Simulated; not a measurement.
The calculation's input:

```
crystal:
  lattice:
    - [-2.9776413715, 2.9776413715, 5.6223985695]
    - [2.9776413715, -2.9776413715, 5.6223985695]
    - [2.9776413715, 2.9776413715, -5.6223985695]
  atoms:
    - { symbol: Cd, position: [0.25, 0.75, 0.5] }
    - { symbol: Cd, position: [0.5, 0.5, 0.0] }
    - { symbol: Ge, position: [0.0, 0.0, 0.0] }
    - { symbol: Ge, position: [0.75, 0.25, 0.5] }
    - { symbol: As, position: [0.875, 0.3466310821, 0.9716310821] }
    - { symbol: As, position: [0.6533689179, 0.625, 0.5283689179] }
    - { symbol: As, position: [0.375, 0.9033689179, 0.0283689179] }
    - { symbol: As, position: [0.0966310821, 0.125, 0.4716310821] }
kpoints:
  mp_grid: { grid: [8, 8, 8] }
  band_path:
    path:
      - [0.0, 0.0, 0.0]
      - [0.0, 0.0, 0.5]
      - [0.25, 0.25, 0.25]
      - [0.0, 0.5, 0.0]
      - [0.5, 0.5, -0.5]
      - [0.320119939, 0.679880061, -0.320119939]
      - [-0.320119939, 0.320119939, 0.320119939]
      - [-0.1402398781, 0.1402398781, 0.5]
      - [0.5, 0.5, -0.1402398781]
    npoints: 1
hamiltonian:
  xc: r2scan
  dispersion: rvv10
scf:
  occupations: { method: fermi_dirac, width: 0.03 }
  n_extra_bands: 6
output:
  forces: true
  stress: true
  eigenvalues: true
  write_density: true
  write_potential: true
  elf: true
  volumetric_format: npy
```

Run with:

```sh
dft run input.yaml --threads 4 --pin off --max-ram 4608MiB --backend cpu --events-out ev --progress --plain --runs-dir out
```

Below, planes, directions and counts refer to the conventional cell (a = 5.96 Å, b = 5.96 Å, c = 11.24 Å, α = 90.00°, β = 90.00°, γ = 90.00°).

Space group I-42d; a cell that goes back to a database of computed crystals (as listed there, or changed since), not necessarily the ambient phase; started from the database structure prototype, which need not be the ambient phase.

All numbers below come from an electronic-structure code, DFT, r2SCAN+rVV10, plane waves, PAW.

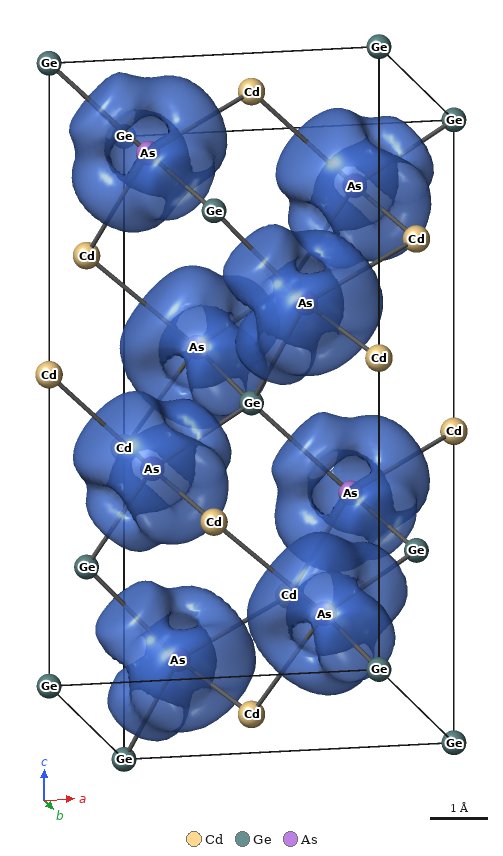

CdGeAs$_{2}$. Isosurface of the ELF at 0.6 (blue), seen at an oblique angle. Only the valence region is drawn (cores and ρ < 0.01 e/Å³ removed). Sticks mark near contacts.

In a PAW calculation such maps are meaningful between the atoms, not at the nuclei.

> Identify the bonds, lone pairs and shells in this picture.

The ELF exceeds this value in eight regions on As in which the atom's valence shell and bonds are merged, counted in one cell of 16 atoms. Regions shared between cells count once.

Values along some short contacts:
Ge–As (2.44 Å): the ELF peaks at about 0.80 between the atoms; a covalent bond. Cd–As (2.63 Å): the ELF is about 0.45 at the midpoint.

Cost: a run of the r2SCAN+rVV10 single point behind this (8 atoms in its input) took 1.7 min of wall time on 4 threads of Intel Xeon at 2.5 GHz (Skylake/Cascade Lake), with a peak memory of 1.9 GiB. The host was shared with other jobs. The program was a development build.
